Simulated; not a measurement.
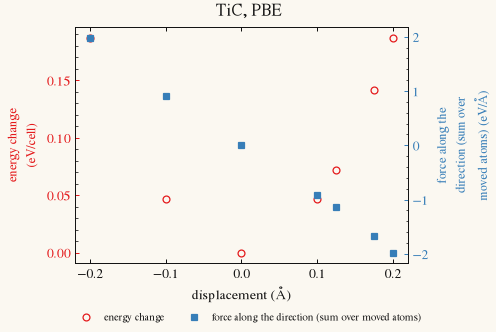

The picture above shows the energy change and force along the direction (sum over moved atoms) against displacement for TiC, space group Fm-3m (No. 225).

Starting cell:
```yaml
crystal:
  lattice:
    - [0.00000, 2.16400, 2.16400]
    - [2.16400, 0.00000, 2.16400]
    - [2.16400, 2.16400, 0.00000]
  atoms:
    - { symbol: Ti, position: [0.00000, 0.00000, 0.00000] }
    - { symbol: C, position: [0.50000, 0.50000, 0.50000] }
```

Method: all atoms of one element of a crystal moved along a line, all else fixed, by plane-wave density functional theory with PAW datasets, free energies less that of the undisturbed cell; scalar-relativistic. Level: PBE, no spin polarisation.

```json
{"setting": "wave cutoff", "value": "420 eV"}
{"setting": "k mesh", "value": "18×18×18"}
{"setting": "occupations", "value": "Gaussian"}
{"setting": "smearing width", "value": "0.15 eV"}
{"setting": "k shift", "value": "(0, 0, 0) (mesh steps)"}
{"setting": "start", "value": "as given"}
{"setting": "moved element", "value": "Ti"}
{"setting": "direction", "value": "(0, 0, -1) (Cartesian unit vector)"}
```

The points at displacement −0.15, −0.05, 0.1 and 0.2 follow from computed ones by symmetry.

The points at displacement −0.150 Å, −0.050 Å, 0.025 Å, 0.050 Å, 0.075 Å and 0.150 Å are left out of the plot. What values does the calculation give there?

```json
{"displacement (Å)": "-0.150", "energy change (eV/cell)": "0.1033", "force along the direction (sum over moved atoms) (eV/Å)": "1.39"}
{"displacement (Å)": "-0.050", "energy change (eV/cell)": "0.0117", "force along the direction (sum over moved atoms) (eV/Å)": "0.47"}
{"displacement (Å)": "0.025", "energy change (eV/cell)": "0.0029", "force along the direction (sum over moved atoms) (eV/Å)": "-0.23"}
{"displacement (Å)": "0.050", "energy change (eV/cell)": "0.0117", "force along the direction (sum over moved atoms) (eV/Å)": "-0.47"}
{"displacement (Å)": "0.075", "energy change (eV/cell)": "0.0262", "force along the direction (sum over moved atoms) (eV/Å)": "-0.69"}
{"displacement (Å)": "0.150", "energy change (eV/cell)": "0.1033", "force along the direction (sum over moved atoms) (eV/Å)": "-1.39"}
```

Note: reference crystal is not relaxed.

Time and hardware: 9 of the runs behind this (PBE single point; inputs of 2 atoms) took 2.6 to 7.4 s of wall time each (median 5.5 s), on one thread of Arm Neoverse V2 or Intel Xeon 6975P-C (Granite Rapids). Launch command: `dft run input.yaml --threads 1 --pin off --max-ram 2560MiB --backend cpu --events-out ev --progress --plain --runs-dir out`. The hosts were shared, so the times are rough. The program was a development build.
